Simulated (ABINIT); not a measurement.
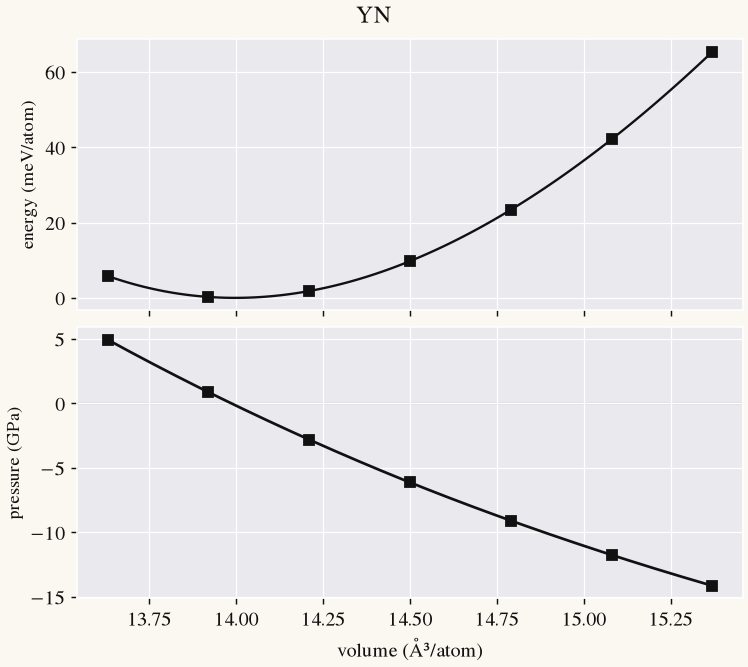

Figure. Energy and pressure against volume for YN, space group Fm-3m (No. 225).

A third-order Birch–Murnaghan fit gives V0 = 14.00 Å³/atom, B0 = 185 GPa and B′ = 4.5. The energy is 5.84 meV/atom at volume 13.63 Å³/atom and 65.35 meV/atom at 15.37 Å³/atom; the lowest computed point is at volume 13.92 Å³/atom (0.23 meV/atom), in a single well. The pressure falls from 4.94 GPa at volume 13.63 Å³/atom to −14.14 GPa at 15.37 Å³/atom, and changes sign near 13.99 Å³/atom.

Computed with ABINIT 10.8.3: plane-wave DFT, no spin polarisation; energies at scaled volumes of the given cell, shape and fractions fixed, counted from the fit's minimum, third-order Birch-Murnaghan fit. Level: LDA.

```tsv
setting	value
k mesh	9×9×9
occupations	Fermi–Dirac
smearing width	0.05 eV
potentials	JTH PAW LDA v2.0
wave cutoff	707.5 eV
program settings	ecut fine grid 1306.15 eV
```

Cell as given: a = 3.449 Å, b = 3.449 Å, c = 3.449 Å, α = 60.00°, β = 60.00°, γ = 60.00°; 2 atoms.

Note: pressures at fixed basis lie under the slope of the energies.

The LDA equation of state behind this (2 atoms in its input) needed 80 s on one thread of Arm Neoverse V2. Command: `abinit run.abi > log 2>&1`. The host was shared, so the time is rough.
